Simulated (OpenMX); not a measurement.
# TiPd (P1) in OpenMX: convergence with criterion

Aim: find how far criterion must go before the results for TiPd settle, at LDA. This setting moves, with any that are tied to it; all else stays.

All numbers are computed with OpenMX 3.8.5; they aren't measurements. Logs are shortened: lines on timing, memory, paths and dates and some standing lists are left out, and cuts for length are marked.

## Step 1: The cell of the first run

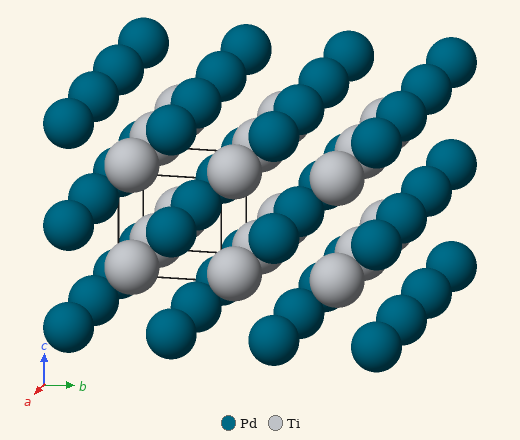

The structure, seen slightly off an axis (palladium blue, titanium light grey).

The cell isn't the ideal one: atoms moved at random, drawn with an rms of 0.05 Å.

## Step 2: With criterion 1.0e-3

TiPd.dat

```
System.CurrrentDirectory             ./
System.Name                          TiPd
DATA.PATH                            ./DFT_DATA13
level.of.stdout                      1
level.of.fileout                     1
Species.Number                       2
<Definition.of.Atomic.Species
  Pd  Pd7.0-s3p2d1           Pd_CA13
  Ti  Ti7.0-s2p2d1           Ti_CA13
Definition.of.Atomic.Species>

Atoms.Number                         2
Atoms.SpeciesAndCoordinates.Unit     FRAC
<Atoms.SpeciesAndCoordinates
    1  Pd   -0.0070110000   -0.0010340000    0.0070500000   8.000  8.000
    2  Ti    0.5070540000    0.4970120000    0.5010160000   6.000  6.000
Atoms.SpeciesAndCoordinates>

Atoms.UnitVectors.Unit               Ang
<Atoms.UnitVectors
     3.1800000000    0.0000000000    0.0000000000
     0.0000000000    3.1800000000    0.0000000000
     0.0000000000    0.0000000000    3.1800000000
Atoms.UnitVectors>

scf.XcType                           LDA
scf.SpinPolarization                 off
scf.ElectronicTemperature            580.226
scf.energycutoff                     400.0
scf.maxIter                          100
scf.EigenvalueSolver                 band
scf.Kgrid                            7 7 7
scf.Mixing.Type                      rmm-diisk
scf.Init.Mixing.Weight               0.05
scf.Min.Mixing.Weight                0.001
scf.Max.Mixing.Weight                0.3
scf.Mixing.History                   25
scf.Mixing.StartPulay                8
scf.criterion                        1.0e-3
scf.stress.tensor                    on
MD.Type                              nomd
```

Potentials or basis: OpenMX 2013 LDA set, Pd7.0-s3p2d1, Ti7.0-s2p2d1, grid cutoff 400 Ry.

Run with:

```bash
openmx TiPd.dat -nt 1 > TiPd.std
```

TiPd.out:

```text
Required cutoff energy (Ryd) for 3D-grids = 400.0000
      Used cutoff energy (Ryd) for 3D-grids = 437.2883, 437.2883, 437.2883
  Num. of grids of a-, b-, and c-axes = 40, 40, 40

  Num.Grid1.    40
  Num.Grid2.    40
  Num.Grid3.    40

  Cell_Volume =    217.009060754030 (Bohr^3)
  GridVol     =      0.003390766574 (Bohr^3)
  Cell vectors (bohr) of the grid cell (gtv)
    gtv_a =  0.150233216092,  0.000000000000,  0.000000000000
    gtv_b =  0.000000000000,  0.150233216092,  0.000000000000
    gtv_c =  0.000000000000,  0.000000000000,  0.150233216092
    |gtv_a| =  0.150233216092
    |gtv_b| =  0.150233216092
    |gtv_c| =  0.150233216092

***********************************************************

***********************************************************
                  SCF history at MD= 1
***********************************************************

   SCF=   1  NormRD=  1.000000000000  Uele= -29.240951326461
   SCF=   2  NormRD=  1.702363802807  Uele= -29.413263263923
   SCF=   3  NormRD=  1.646669071820  Uele= -29.448751381481
   SCF=   4  NormRD=  0.969616876810  Uele= -29.986823841898
   SCF=   5  NormRD=  0.472067828395  Uele= -30.406650894568
   SCF=   6  NormRD=  0.228584501837  Uele= -30.620950024803
   SCF=   7  NormRD=  0.158245850286  Uele= -30.680272050677
   SCF=   8  NormRD=  0.095883146629  Uele= -30.728853863070
   SCF=   9  NormRD=  0.105816150415  Uele= -30.742012271402
   SCF=  10  NormRD=  0.011057700803  Uele= -30.742315819739
   SCF=  11  NormRD=  0.000807787113  Uele= -30.742128024862

***********************************************************
        Total energy (Hartree) at MD = 1
***********************************************************

  Uele.        -30.742128024862

  Ukin.         65.268996960804
  UH0.       -2331.962854516863
  UH1.           0.022878430518
  Una.         -68.142191045993
  Unl.          -2.097948135987
  Uxc0.        -11.645033501536
  Uxc1.        -11.645033501536
  Ucore.      2202.256975971234
  Uhub.          0.000000000000
  Ucs.           0.000000000000
  Uzs.           0.000000000000
  Uzo.           0.000000000000
  Uef.           0.000000000000
  UvdW           0.000000000000
  Utot.       -157.944209339360

  Note:
[... 19 lines left out ...]
  (see also PRB 72, 045121(2005) for the energy contributions)

  Chemical potential (Hartree)      -0.222406324351

***********************************************************
           Eigenvalues (Hartree) of SCF KS-eq.
***********************************************************

   Chemical Potential (Hatree) =  -0.22240632435083
   Number of States            =  27.99999999999991
   Eigenvalues
              Up-spin           Down-spin

   kloop=0
   k1=  -0.42857 k2=  -0.42857 k3=  -0.42857

    1   -2.32773528491293  -2.32773528491293
    2   -2.09500976036833  -2.09500976036833
    3   -2.09489922738012  -2.09489922738012
    4   -2.09484224803479  -2.09484224803479
    5   -1.46646372659856  -1.46646372659856
    6   -1.46643660078636  -1.46643660078636
[... 13 lines left out ...]
   20    0.06576133955753   0.06576133955753
   21    0.06595686169369   0.06595686169369
   [... 6 higher levels ...]

   kloop=1
   k1=  -0.42857 k2=  -0.42857 k3=  -0.28571

    1   -2.32795226703503  -2.32795226703503
    2   -2.09466328003829  -2.09466328003829
    3   -2.09455447570331  -2.09455447570331
    4   -2.09379158758591  -2.09379158758591
    5   -1.46640519548017  -1.46640519548017
    6   -1.46633661635783  -1.46633661635783
[... 13 lines left out ...]
   20    0.07122259005041   0.07122259005041
   21    0.10502659959093   0.10502659959093
   [... 6 higher levels ...]

   [... 169 further k-points ...]

   kloop=171
   k1=   0.00000 k2=  -0.00000 k3=   0.00000

    1   -2.32917023491808  -2.32917023491808
    2   -2.09115280698748  -2.09115280698748
    3   -2.09113268549287  -2.09113268549287
    4   -2.09108396206265  -2.09108396206265
    5   -1.46113530544352  -1.46113530544352
    6   -1.46112311614850  -1.46112311614850
[... 13 lines left out ...]
   20    0.10317837557569   0.10317837557569
   21    0.10377445120213   0.10377445120213
   [... 6 higher levels ...]

***********************************************************
                   Mulliken populations
***********************************************************

  Total spin moment (muB)   0.000000000

                    Up spin      Down spin     Sum           Diff
      1   Pd      8.165660997  8.165660997  16.331321994   0.000000000
      2   Ti      5.834339003  5.834339003  11.668678006   0.000000000

 Sum of MulP: up   =    14.00000 down          =    14.00000
              total=    28.00000 ideal(neutral)=    28.00000

  Decomposed Mulliken populations

    1   Pd          Up spin      Down spin     Sum           Diff
            multiple
  s           0    0.394875402  0.394875402   0.789750803   0.000000000
   sum over m      0.394875402  0.394875402   0.789750803   0.000000000
  s           1    0.022758565  0.022758565   0.045517130   0.000000000
   sum over m      0.022758565  0.022758565   0.045517130   0.000000000
  s           2    0.007886581  0.007886581   0.015773162   0.000000000
   sum over m      0.007886581  0.007886581   0.015773162   0.000000000
   sum over m+mul  0.425520547  0.425520547   0.851041095   0.000000000
  px          0    0.996267460  0.996267460   1.992534920   0.000000000
  py          0    0.996253110  0.996253110   1.992506220   0.000000000
  pz          0    0.996255622  0.996255622   1.992511243   0.000000000
   sum over m      2.988776191  2.988776191   5.977552383   0.000000000
  px          1    0.056760535  0.056760535   0.113521070   0.000000000
  py          1    0.056766563  0.056766563   0.113533126   0.000000000
  pz          1    0.056766557  0.056766557   0.113533113   0.000000000
   sum over m      0.170293654  0.170293654   0.340587309   0.000000000
   sum over m+mul  3.159069846  3.159069846   6.318139692   0.000000000
  d3z^2-r^2   0    0.924782311  0.924782311   1.849564621   0.000000000
  dx^2-y^2    0    0.924890351  0.924890351   1.849780701   0.000000000
  dxy         0    0.910485052  0.910485052   1.820970103   0.000000000
  dxz         0    0.910499195  0.910499195   1.820998390   0.000000000
  dyz         0    0.910413695  0.910413695   1.820827391   0.000000000
   sum over m      4.581070604  4.581070604   9.162141207   0.000000000
   sum over m+mul  4.581070604  4.581070604   9.162141207   0.000000000

    2   Ti          Up spin      Down spin     Sum           Diff
            multiple
  s           0    0.993414308  0.993414308   1.986828616   0.000000000
   sum over m      0.993414308  0.993414308   1.986828616   0.000000000
  s           1    0.307609527  0.307609527   0.615219055   0.000000000
   sum over m      0.307609527  0.307609527   0.615219055   0.000000000
   sum over m+mul  1.301023836  1.301023836   2.602047671   0.000000000
  px          0    0.989197867  0.989197867   1.978395735   0.000000000
  py          0    0.989171582  0.989171582   1.978343164   0.000000000
  pz          0    0.989175207  0.989175207   1.978350415   0.000000000
   sum over m      2.967544657  2.967544657   5.935089314   0.000000000
  px          1    0.052386737  0.052386737   0.104773475   0.000000000
  py          1    0.051954500  0.051954500   0.103909000   0.000000000
  pz          1    0.052029076  0.052029076   0.104058151   0.000000000
   sum over m      0.156370313  0.156370313   0.312740626   0.000000000
   sum over m+mul  3.123914970  3.123914970   6.247829940   0.000000000
  d3z^2-r^2   0    0.244859307  0.244859307   0.489718614   0.000000000
  dx^2-y^2    0    0.245124203  0.245124203   0.490248406   0.000000000
  dxy         0    0.306412798  0.306412798   0.612825597   0.000000000
  dxz         0    0.306372787  0.306372787   0.612745574   0.000000000
  dyz         0    0.306631102  0.306631102   0.613262204   0.000000000
   sum over m      1.409400197  1.409400197   2.818800395   0.000000000
   sum over m+mul  1.409400197  1.409400197   2.818800395   0.000000000

***********************************************************
       xyz-coordinates (Ang) and forces (Hartree/Bohr)
***********************************************************

<coordinates.forces
  2
    1    Pd     3.15771   3.17671   0.02242   0.002390947120 -0.000318220568 -0.001001025100
    2    Ti     1.61243   1.58050   1.59323  -0.002457608266  0.000335775444  0.001068806343
coordinates.forces>

***********************************************************
       Fractional coordinates of the final structure
***********************************************************

     1     Pd     0.99298900000000   0.99896600000000   0.00705000000000
     2     Ti     0.50705400000000   0.49701200000000   0.50101600000000
```

It took 99 s on 1 thread of Intel Xeon Platinum 8488C (Sapphire Rapids), shared host; peak memory 0.66 GiB.

What came out:

```yaml
Free_energy: -4297.9024 eV
Pressure: -13.1 GPa
Largest_force: 0.139 eV/Å
Band_gap_on_the_k_mesh: none (metal or under the smearing width)
Mulliken_charges: Pd -0.33; Ti +0.33 e
```

## Step 3: With criterion 1.0e-4

TiPd.dat, as its differences from that of step 2:

```diff
@@ -38,3 +38,3 @@
 scf.Mixing.StartPulay                8
-scf.criterion                        1.0e-3
+scf.criterion                        1.0e-4
 scf.stress.tensor                    on
```

Potentials or basis: OpenMX 2013 LDA set, Pd7.0-s3p2d1, Ti7.0-s2p2d1, grid cutoff 400 Ry.

Run with:

```bash
openmx TiPd.dat -nt 1 > TiPd.std
```

Wall time 1.7 min (1 thread of Intel Xeon Platinum 8488C (Sapphire Rapids), shared host); peak memory 0.66 GiB.

Results:

| Item | Value |
| --- | --- |
| Free energy | -4297.9026 eV |
| Pressure | -13.1 GPa |
| Largest force | 0.138 eV/Å |
| Band gap on the k mesh | none (metal or under the smearing width) |
| Mulliken charges | Pd -0.33; Ti +0.33 e |

## Step 4: With criterion 1.0e-5

TiPd.dat, as its differences from that of step 3:

```diff
@@ -38,3 +38,3 @@
 scf.Mixing.StartPulay                8
-scf.criterion                        1.0e-4
+scf.criterion                        1.0e-5
 scf.stress.tensor                    on
```

Run with:

```bash
openmx TiPd.dat -nt 1 > TiPd.std
```

It took 1.8 min on 1 thread of Intel Xeon Platinum 8488C (Sapphire Rapids), shared host; peak memory 0.66 GiB.

What came out:

```yaml
Free_energy: -4297.9026 eV
Pressure: -13.1 GPa
Largest_force: 0.138 eV/Å
Band_gap_on_the_k_mesh: none (metal or under the smearing width)
Mulliken_charges: Pd -0.33; Ti +0.33 e
```

## Step 5: With criterion 1.0e-6

TiPd.dat, as its differences from that of step 4:

```diff
@@ -38,3 +38,3 @@
 scf.Mixing.StartPulay                8
-scf.criterion                        1.0e-5
+scf.criterion                        1.0e-6
 scf.stress.tensor                    on
```

Run with:

```bash
openmx TiPd.dat -nt 1 > TiPd.std
```

Run time: 1.9 min. Hardware: 1 thread of Intel Xeon Platinum 8488C (Sapphire Rapids), shared host; peak memory 0.66 GiB.

What came out:

```yaml
Free_energy: -4297.9031 eV
Pressure: -13.1 GPa
Largest_force: 0.138 eV/Å
Band_gap_on_the_k_mesh: none (metal or under the smearing width)
Mulliken_charges: Pd -0.33; Ti +0.33 e
```

## Step 6: With criterion 1.0e-7

TiPd.dat, as its differences from that of step 5:

```diff
@@ -38,3 +38,3 @@
 scf.Mixing.StartPulay                8
-scf.criterion                        1.0e-6
+scf.criterion                        1.0e-7
 scf.stress.tensor                    on
```

Potentials or basis: OpenMX 2013 LDA set, Pd7.0-s3p2d1, Ti7.0-s2p2d1, grid cutoff 400 Ry.

Run with:

```bash
openmx TiPd.dat -nt 1 > TiPd.std
```

Wall time 1.9 min (1 thread of Intel Xeon Platinum 8488C (Sapphire Rapids), shared host); peak memory 0.66 GiB.

What came out:

* Free energy: -4297.9031 eV
* Pressure: -13.1 GPa
* Largest force: 0.138 eV/Å
* Band gap on the k mesh: none (metal or under the smearing width)
* Mulliken charges: Pd -0.33; Ti +0.33 e

## Step 7: With criterion 1.0e-8

TiPd.dat, as its differences from that of step 6:

```diff
@@ -38,3 +38,3 @@
 scf.Mixing.StartPulay                8
-scf.criterion                        1.0e-7
+scf.criterion                        1.0e-8
 scf.stress.tensor                    on
```

Run with:

```bash
openmx TiPd.dat -nt 1 > TiPd.std
```

It took 2 min on 1 thread of Intel Xeon Platinum 8488C (Sapphire Rapids), shared host; peak memory 0.66 GiB.

What came out:

- Free energy: -4297.9031 eV
- Pressure: -13.1 GPa
- Largest force: 0.138 eV/Å
- Band gap on the k mesh: none (metal or under the smearing width)
- Mulliken charges: Pd -0.33; Ti +0.33 e

## Step 8: With criterion 1.0e-9

TiPd.dat, as its differences from that of step 7:

```diff
@@ -38,3 +38,3 @@
 scf.Mixing.StartPulay                8
-scf.criterion                        1.0e-8
+scf.criterion                        1.0e-9
 scf.stress.tensor                    on
```

Run with:

```bash
openmx TiPd.dat -nt 1 > TiPd.std
```

It took 2 min on 1 thread of Intel Xeon Platinum 8488C (Sapphire Rapids), shared host; peak memory 0.66 GiB.

What came out:

* Free energy: -4297.9031 eV
* Pressure: -13.1 GPa
* Largest force: 0.138 eV/Å
* Band gap on the k mesh: none (metal or under the smearing width)
* Mulliken charges: Pd -0.33; Ti +0.33 e

## Step 9: With criterion 1.0e-10

TiPd.dat, as its differences from that of step 8:

```diff
@@ -38,3 +38,3 @@
 scf.Mixing.StartPulay                8
-scf.criterion                        1.0e-9
+scf.criterion                        1.0e-10
 scf.stress.tensor                    on
```

Potentials or basis: OpenMX 2013 LDA set, Pd7.0-s3p2d1, Ti7.0-s2p2d1, grid cutoff 400 Ry.

Run with:

```bash
openmx TiPd.dat -nt 1 > TiPd.std
```

Run time: 2.1 min. Hardware: 1 thread of Intel Xeon Platinum 8488C (Sapphire Rapids), shared host; peak memory 0.66 GiB.

It converged, with:

| Item | Value |
| --- | --- |
| Free energy | -4297.9031 eV |
| Pressure | -13.1 GPa |
| Largest force | 0.138 eV/Å |
| Band gap on the k mesh | none (metal or under the smearing width) |
| Mulliken charges | Pd -0.33; Ti +0.33 e |

## Step 10: Summary

```csv
criterion,"energy less the tightest run, at zero smearing (meV/atom)",SCF cycles,CPU time (s),peak memory (GiB)
1.0e-3,0.34,11,99,0.66
1.0e-4,0.26,12,100,0.66
1.0e-5,0.26,12,110,0.66
1.0e-6,0.00,15,120,0.66
1.0e-7,0.00,16,110,0.66
1.0e-8,0.00,19,120,0.66
1.0e-9,0.00,20,120,0.66
1.0e-10,0.00,21,120,0.66
```

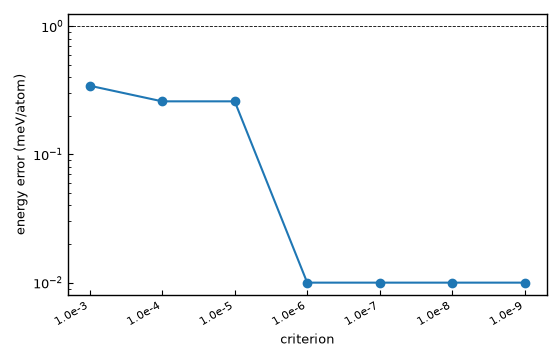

Size of the energy error against the tightest run, which is left out; errors under 0.01 meV/atom are drawn at 0.01, and the dashed line marks 1 meV/atom.

Against the tightest run, the energy stays within 1 meV/atom from 1.0e-3 on. The tightest run that finished is the yardstick and may itself not be fully converged.

Caveats: the transition metal has a single d function, too few for pressures, volumes and moments; the basis of atomic orbitals isn't converged, which shifts pressures, moduli and gaps.
